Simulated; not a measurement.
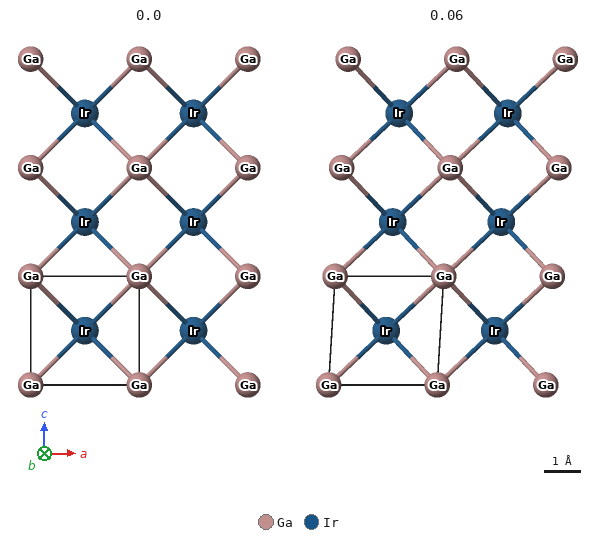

Solid GaIr (set up in Pm-3m), under shear of c along a (cell held, atoms fixed by symmetry), with energies (extrapolated to zero smearing) counted from the relaxed crystal, which is the row at zero. The picture shows the first and the last member. A ball-and-stick model of the cell of the calculation, repeated 2 × 1 × 3 with one cell outlined, seen along the b axis.

Computed with an electronic-structure code: DFT PBEsol, scalar-relativistic, plane waves, PAW. (plane-wave cutoff 420 eV; k-point mesh 18 × 18 × 18; occupations gaussian; smearing width 0.1 eV; no spin polarisation)

```tsv
strain	energy (meV/atom)	a (Å)	c (Å)
0.0	0.00	3.020	3.020
0.01	0.24	3.020	3.020
0.02	1.02	3.020	3.020
0.03	?	?	?
0.04	4.48	3.020	3.022
0.06	10.74	3.020	3.025
```

Fill in the missing row.

A parabola through three neighbouring rows (0.01, 0.02, 0.04) gives, with Lagrange weights, (−0.3333)(0.24) + (1.0000)(1.02) + (0.3333)(4.48) = 2.43 meV/atom. The calculation gives 2.41 meV/atom (a = 3.020 Å, c = 3.021 Å). The estimate is 0.02 meV/atom too high. From the first member to the last: Ga–Ir 2.615 → 2.668 Å, Ga–Ir 2.615 → 2.564 Å.

The whole series:

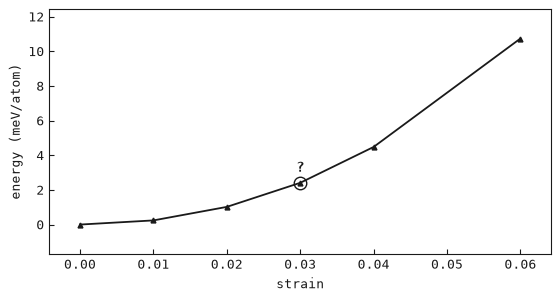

Each member starts from this one structure; whether another phase lies lower wasn't checked.

Run times: 5 of the runs behind this (PBEsol single point; inputs of 2 atoms) took 4.9 to 35 s of wall time each (median 35 s), on one thread of Arm Neoverse V2. Launch command: `dft run input.yaml --threads 1 --pin off --max-ram 2560MiB --backend cpu --events-out ev --progress --plain --runs-dir out`. The hosts were shared with other jobs. The program was a development build.
